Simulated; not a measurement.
System: AlN.

```
Al N
1.0
     3.11378    0.00000    0.00000
    -1.55689    2.69661    0.00000
     0.00000    0.00000    4.98365
Al N
2 2
Direct
  0.66667 0.33333 0.49902
  0.33333 0.66667 0.99902
  0.66667 0.33333 0.88098
  0.33333 0.66667 0.38098
```

Space group P6₃mc; a cell that goes back to a database of computed crystals (as listed there, or changed since), not necessarily the ambient phase.

Level of theory: DFT PBEsol, scalar-relativistic, plane waves, PAW.

Q: What will maps of the valence pseudo-density and electron localisation function show?

A: Al–N (1.90 Å): the density is about 0.67 e/Å³ at the midpoint; the ELF peaks at about 0.90 in the valence shell of N, 0.7 Å from its nucleus, and is about 0.85 at the midpoint.

Q: Does the calculation give a band gap?

A: It is gapped, with a Kohn–Sham gap of 4.1 eV on the k-point mesh (the band edges may lie off the mesh, which would make the gap smaller).

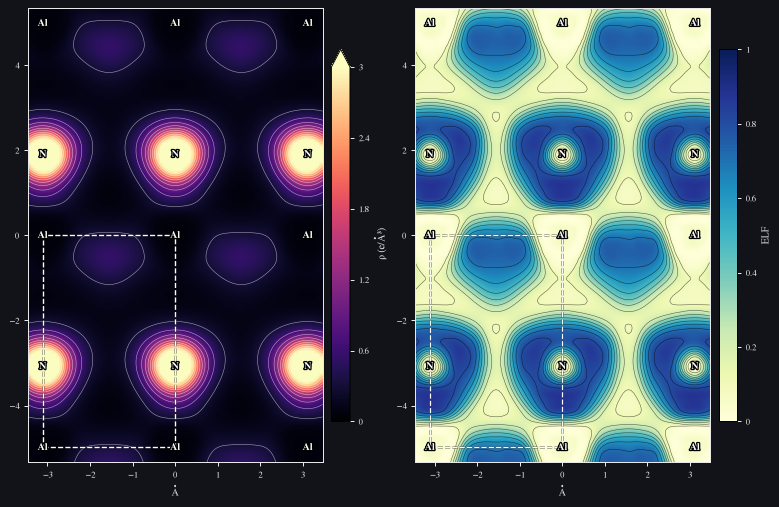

Computed valence pseudo-density and electron localisation function on the (100) plane of the conventional cell, in this order. Atoms just off the plane (Al, 0.9 Å away and N, 0.9 Å away) can leave unmarked features too.

The density is the valence pseudo-density of a PAW calculation; it isn't the true density close to the nuclei.

Run time: the PBEsol cell relaxation behind this (4 atoms in its input) took 2.8 s on 8 threads of Arm Neoverse V1, with a peak memory of 0.37 GiB. Command: `dft run input.yaml --threads 8 --pin off --max-ram 16384MiB --backend cpu --events-out ev --progress --plain --runs-dir out`. The host was shared with other jobs. The program was a development build.
